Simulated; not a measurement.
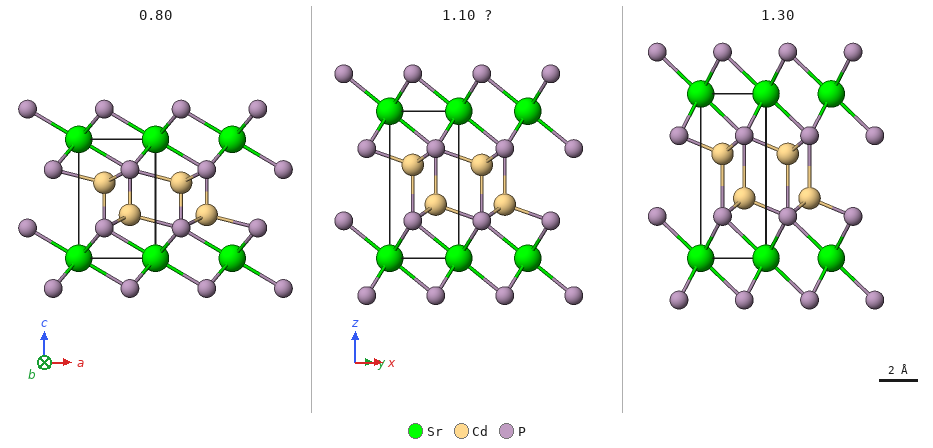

Energy scan for crystalline SrCd2P2 (P-3m1), in which the ratio of the cell's length along z to its lengths across, counted as 1 for the reference, is changed at fixed volume (a c/a path), with the atoms kept at their fractional coordinates. x, y and z are the Cartesian axes of the input. The picture is a ball-and-stick view of the cell of the calculation, repeated 2 × 2 × 1 with one cell outlined, seen along the b axis.

These are results of DFT PBEsol, scalar-relativistic, plane waves, PAW, not measurements. Set-up: plane-wave cutoff 420 eV; k-point mesh 9 × 9 × 4; occupations gaussian; smearing width 0.05 eV; no spin polarisation. Energies (free energies at the smearing named) are counted from the cell as listed in its source, which wasn't relaxed.

| axial ratio over its reference value | ΔE (meV/atom) |
| --- | --- |
| 0.80 | 186.9 |
| 0.85 | 97.2 |
| 0.92 | 25.0 |
| 0.96 | 5.8 |
| 1.00 | 0.0 |
| 1.05 | 9.2 |
| 1.10 | ? |
| 1.20 | 122.6 |
| 1.30 | 249.0 |

Q: One row is withheld. What is its energy?

A: A straight line between the two neighbours gives 47.0 meV/atom. A cubic through the four nearest rows (1.00, 1.05, 1.20, 1.30) gives, with Lagrange weights, (−0.3333)(0.0) + (1.0667)(9.2) + (0.3333)(122.6) + (−0.0667)(249.0) = 34.1 meV/atom. The calculation gives 34.1 meV/atom, so the cubic is right to the digits shown and the straight line 12.9 meV/atom too high, as the curve bends upwards here.

The whole profile:

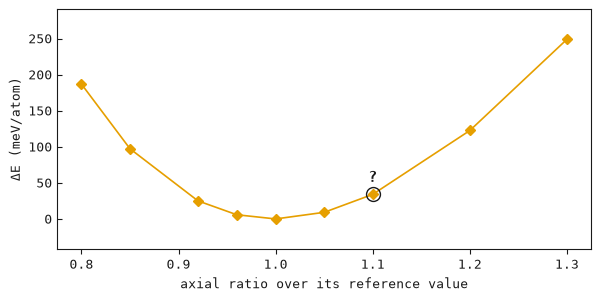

Time and hardware: 9 of the runs behind this (PBEsol single point; inputs of 5 atoms) took 4.3 to 5 s of wall time each (median 4.6 s), on one thread (processor not recorded). The program was a development build.
